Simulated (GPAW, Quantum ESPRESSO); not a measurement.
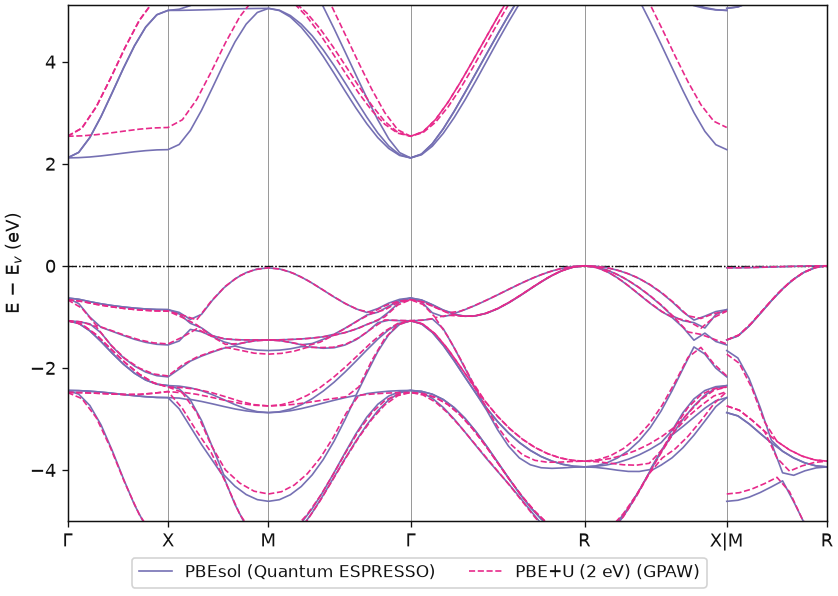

Band structures of cubic perovskite-type KTaO3, space group Pm-3m (No. 221), 5 atoms in the cell (cubic a = 3.988 Å), by two methods on the same cell. Each is counted from its own valence-band top.

> What changes from one method to the other?

PBEsol (Quantum ESPRESSO) gives a gap of 2.11 eV along the path and PBE+U (2 eV) (GPAW) gives a gap of 2.54 eV along the path.

Settings. PBEsol (Quantum ESPRESSO): GBRV 1.5 PBEsol, no spin polarisation, no spin-orbit coupling, 4×4×4 k mesh, 762 eV cutoff, Fermi-Dirac smearing of 0.05 eV (Quantum ESPRESSO). PBE+U (2 eV) (GPAW): Ta d U = 2 eV, GPAW PAW data sets (gpaw-data 1.2.1), no spin polarisation, no spin-orbit coupling, 6×6×6 k mesh, 800 eV cutoff, Fermi-Dirac smearing of 0.05 eV (GPAW).

The two runs differ in program as well. The cell is at 8 GPa in PBE+U (2 eV) (GPAW) and −0 GPa in PBEsol (Quantum ESPRESSO). Spin-orbit coupling is left out, which matters for Ta. LDA, GGA and most meta-GGA functionals understate gaps.

Wall time with 5 atoms in the input: Quantum ESPRESSO, 8.9 min, on one thread of Arm Neoverse V1. Time covers all that its run computed. The hosts were shared with other jobs. Quantum ESPRESSO was version 7.5.
